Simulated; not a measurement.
## ScB2: 5 runs along one coordinate

System: ScB2 (3 atoms in the cell).
Method: DFT PBEsol, scalar-relativistic, plane waves, PAW, no spin polarisation.

The 5 runs differ only in the geometry, by a strain of the cell at fixed fractional positions. Against run 3, the strain is εxx = 0.74 η, εyy = 0.74 η and εzz = η. The structure derives from an entry of the Crystallography Open Database.

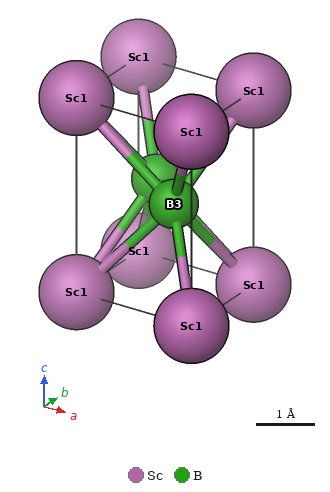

Figure 1. The structure of run 3 (ball-and-stick view of the cell of the calculation, seen slightly off an axis; atoms are numbered from 1 in the order of the input). An atom can appear more than once, as a periodic image.

**Input of run 3**
```yaml
crystal:
  lattice:
    - [3.1113914357, 0.0, 0.0]
    - [-1.5556957179, 2.6945440244, 0.0]
    - [0.0, 0.0, 3.4676105165]
  atoms:
    - { symbol: Sc, position: [0.0, 0.0, 0.0] }
    - { symbol: B, position: [0.3333333333, 0.6666666667, 0.5] }
    - { symbol: B, position: [0.6666666667, 0.3333333333, 0.5] }
basis:
  ecutwfc: 420
kpoints:
  mp_grid: { grid: [18, 18, 12] }
hamiltonian:
  xc: pbesol
scf:
  occupations: { method: fermi_dirac, width: 0.15 }
output:
  eigenvalues: true
phonons:
  method: dfpt
  eigenvectors: true
```

Command:
```bash
dft run input.yaml --threads 1 --pin off --max-ram 3072MiB --backend cpu --events-out ev --progress --plain --runs-dir out
```

Lattice vectors (Å) and fractional positions of run 3:
```
   3.111391    0.000000    0.000000
  -1.555696    2.694544    0.000000
   0.000000    0.000000    3.467611
Sc  0.000000  0.000000  0.000000
B   0.333333  0.666667  0.500000
B   0.666667  0.333333  0.500000
```

Run 2 differs from it as follows:
```diff
-    - [3.1113914357, 0.0, 0.0]
-    - [-1.5556957179, 2.6945440244, 0.0]
-    - [0.0, 0.0, 3.4676105165]
+    - [3.1062934899, 0.0, 0.0]
+    - [-1.553146745, 2.6901290739, 0.0]
+    - [0.0, 0.0, 3.4600167625]
```

**Results, with one run withheld**

```csv
run,strain parameter η (%),"free energy per atom, from the lowest run given (meV)"
1,−1.2567,13.34
2,−0.2196,?
3,0.0000,1.33
4,0.5935,0.00
5,1.3969,2.36
```

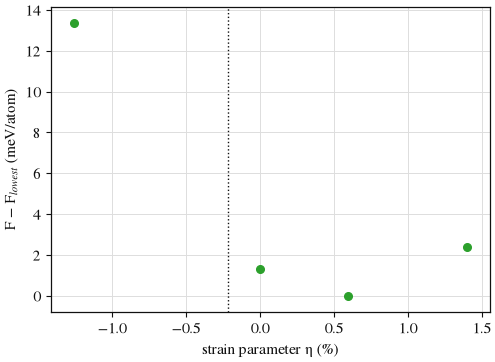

Figure 2. Free energy per atom of the runs given; the dotted line marks run 2.

What should run 2 give?

A quadratic polynomial in the coordinate, fitted to the 4 runs given, misses them by at most 0.04 meV per atom. With x = η − 0.1834, it reads F = 0.64117 − 3.2558 x + 3.8593 x² (meV per atom). At run 2 it gives 2.58 meV per atom, and the run itself gives 2.51. The fit has its minimum at η = 0.6052 %.

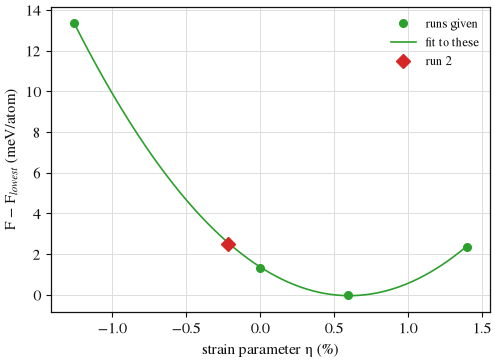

Figure 3. The fit and the withheld run.

**Output, shortened to warnings, some set-up lines, iterations and results (run 2)**
```
Basis set: ecut = 420 eV, 563 PW (Γ), exchange–correlation on 48×48×48 points (8 copies of the dense FFT grid, shifted against one another)
Symmetry: 24 space group operations
k-points: 637 of 3888 (irreducible under 4 space group operations, time reversal used)
Initial density: superposition of atomic densities (neutral atoms: chi_scale 0, normalization atom), corrected by the library's trained network
[...]
SCF iter   1: F=—  HF=-2419.416778 eV  |F-HF|=—  |Δ(HF+E_count)|=         —  Δρ=3.98e-3  dr2=4.06e-3  ethr=1.77e-3  ⟨swp⟩=4.3  Hψ=39998  notcnv=0
SCF iter   2: F=—  HF=-2419.415341 eV  |F-HF|=—  |Δ(HF+E_count)|=   1.44e-3  Δρ=2.21e-3  dr2=1.60e-3  ethr=2.39e-5  ⟨swp⟩=1.4  Hψ=14914  notcnv=0
SCF iter   3: F=—  HF=-2419.414816 eV  |F-HF|=—  |Δ(HF+E_count)|=   5.25e-4  Δρ=1.93e-4  dr2=6.23e-6  ethr=9.40e-6  ⟨swp⟩=2.2  Hψ=11418  notcnv=0
SCF iter   4: F=—  HF=-2419.414816 eV  |F-HF|=—  |Δ(HF+E_count)|=   5.31e-7  Δρ=3.88e-5  dr2=2.72e-7  ethr=3.66e-8  ⟨swp⟩=2.6  Hψ=13805  notcnv=0
SCF iter   5: F=—  HF=-2419.414816 eV  |F-HF|=—  |Δ(HF+E_count)|=   4.87e-8  Δρ=3.24e-6  dr2=4.81e-9  ethr=1.60e-9  ⟨swp⟩=2.7  Hψ=13114  notcnv=0
SCF iter   6: F=—  HF=-2419.414816 eV  |F-HF|=—  |Δ(HF+E_count)|=   1.56e-9  Δρ=7.10e-7  dr2=1.58e-10  ethr=2.83e-11  ⟨swp⟩=2.0  Hψ=11390  notcnv=0
SCF iter   7: F=-2419.414816 eV  HF=-2419.414816 eV  |F-HF|=0.00e0  |Δ(HF+E_count)|=  6.14e-11  Δρ=8.17e-8  dr2=1.01e-12  ethr=1.00e-12  ⟨swp⟩=5.0  Hψ=30897  notcnv=0
SCF 1 converged in 7 iterations: F = -2419.414816 eV  dr2 = 1.01e-12
DFPT response loops at Γ: preconditioner auto → Kerker (q_TF=auto, 2.497 Å⁻¹) (partly filled bands, converged f_vac=0.000); β = 1.00, the filter's whole step (`scf.mixing.beta` (0.50) is not read by the response loops under this deck's `scf.mixing.preconditioner`; to damp them name `kerker` or …
SCF converged after 7 iterations
Free energy (F): -2419.414816 eV
Harris-Foulkes:  -2419.414816 eV  (|F-HF|=0.00e0)
Internal energy: -2419.350383 eV  (E = F + TS)
E sigma→0 (E₀):  -2419.382600 eV
Entropy (-TS):   -0.064433 eV (-21.478 meV/atom)
Fermi energy:    12.549822 eV
--- Per-component energies (eV) ---
  E_band       = -81.086382
  E_kinetic    = 364.527866
  E_local      = -716.564170  (includes V_loc(G=0)·N_el)
  E_nonlocal   = 105.342974
  E_hartree    = 248.023981
  E_xc         = -170.610855
  E_vxc        = -209.170687  (∫ρ·V_xc dr)
  E_paw        = -1082.964641  (= ΣΔE_a)
  E_vpaw       = -121.270329  (= ΣTr[D̂ρ^β])
  E_aug_tail   = 0.000002  (compensation charges beyond the density's cutoff)
  E_ewald      = -1167.263986
  E_core_change = 0.158447  (= ΣΔE_core)
  E_smearing   = -0.064433  (= −TS)
  E_closure    = 0.000000  (closes the sum)
  Σ components = -2419.414816   (vs F -2419.414816, Δ=0.00e0)
--- Phonons (Γ-DFPT): 4 representative perturbations + reference, on 637 of 3888 k-points (Σ response iterations 12) ---
  k mesh reduced under 4 symmetry operations, with k and −k counted as one. Each operation leaves every solved displacement unchanged or reverses it
  ASR residual: 2.473e-4 → 0.000e0 eV/Å²; symmetrization residual: 1.328e-6 eV/Å²
  ASR residual per site (eV/Å²): 2.47e-4 6.11e-6 6.11e-6
  Γ frequencies (cm⁻¹): 0.00 0.00 0.00 436.93 436.93 452.57 625.34 800.29 800.29
  non-analytic LO–TO correction: not included (Born effective charges unavailable; polar crystals: no LO–TO splitting at Γ)
```

Notes: Results are sensitive to the k-point mesh.

Run times: 5 timed runs behind this (PBEsol phonon) took 70 to 73 s of wall time each (median 71 s), on one thread of Arm Neoverse V2. The hosts were shared with other jobs. The program was a development build.
